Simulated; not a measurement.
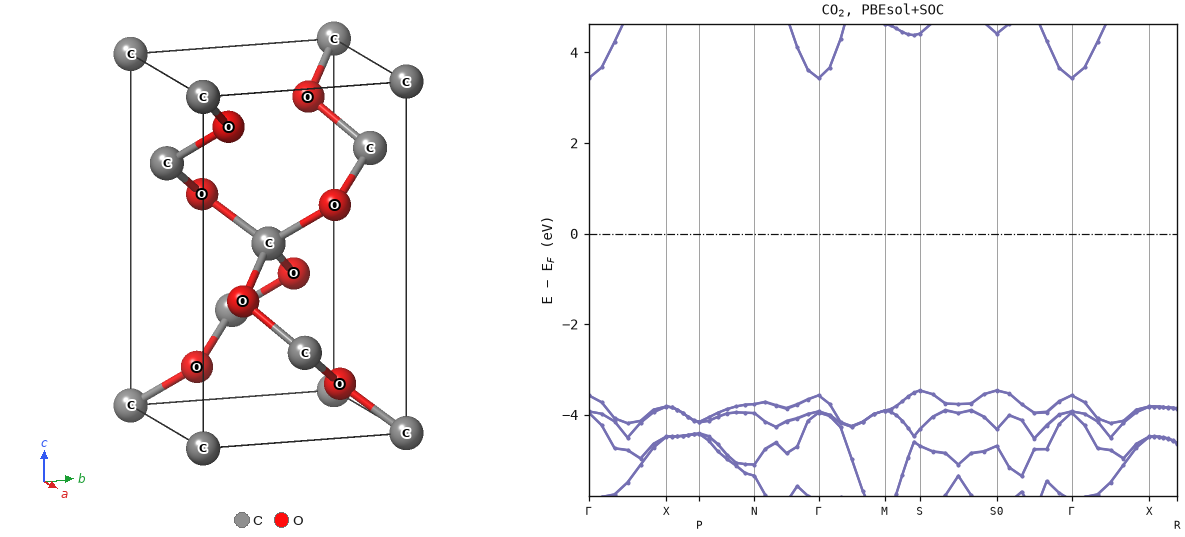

Band structure of CO2, space group I-42d (No. 122), 6 atoms in the cell, beside the structure. Level of theory: DFT with PBEsol, PAW plane waves, spin-orbit coupling, 7×7×7 k mesh. Energies are counted from the Fermi level. The path runs straight from each named point to the next. The path has few k points, so lines between them are rough.

The material is gapped. The gap along this path is 6.89 eV and indirect, from the valence-band top at S to the conduction-band bottom at Γ; the smallest direct gap is 7.00 eV, at Γ. The direct gaps are 7.88 eV at S0, 7.88 eV at S and 7.00 eV at Γ.

The atoms aren't at rest in this cell (largest force 1.5 eV/Å), so the relaxed material can differ. The cell is at 29 GPa in this functional.

Timing: the run behind this (6 atoms in its input) needed 32 s of wall time on 2 threads (processor not recorded). The program was a development build.
